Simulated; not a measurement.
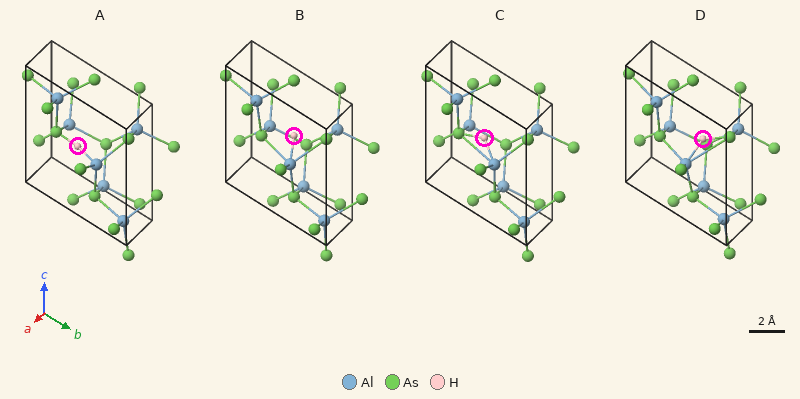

4 geometries from a converged minimum-energy path of a defect cell of composition Al6As6H (cell charge +1) (13 atoms in the cell), shuffled. A ball-and-stick model of the simulation cell (origin moved), seen slightly off an axis. The moving atom is ringed, with any periodic copies. Bonds to atoms that aren't drawn are left out.

Computed with DFT PBE, scalar-relativistic, plane waves, PAW. Set-up: plane-wave cutoff 420 eV; k-point mesh 2 × 3 × 3; Gaussian smearing 0.02 eV; 3 movable images; climbing image.

### Which of them lies highest in energy?

B. In order along the path, whose images run from 0 to 4: D (image 1, +0.07 eV), B (image 2, +0.41 eV), C (image 3, +0.07 eV), A (image 4, 0.00 eV). The H atom travels furthest, 1.90 Å from end to end, along [0 −2 −1], on a path that bends up to 0.67 Å away from the straight line. At the highest image its nearest neighbour (Al) is 1.80 Å away, against 1.56 Å at the start, and the surrounding atoms stand up to 0.26 Å off the mean of their end positions. Breaking: As–H (1.56 → 3.09 Å). Forming: As–H (3.09 → 1.56 Å).

Limits of the set-up: the periodic images lie only 6.6 Å apart, so the values are limited by the cell's size; the cell is charged, on a uniform background, and energies carry no finite-size correction.

Cost: 2.2 min on 4 threads of Intel(R) Xeon(R) Processor @ 2.70GHz (shared host), peak memory 1.3 GiB.
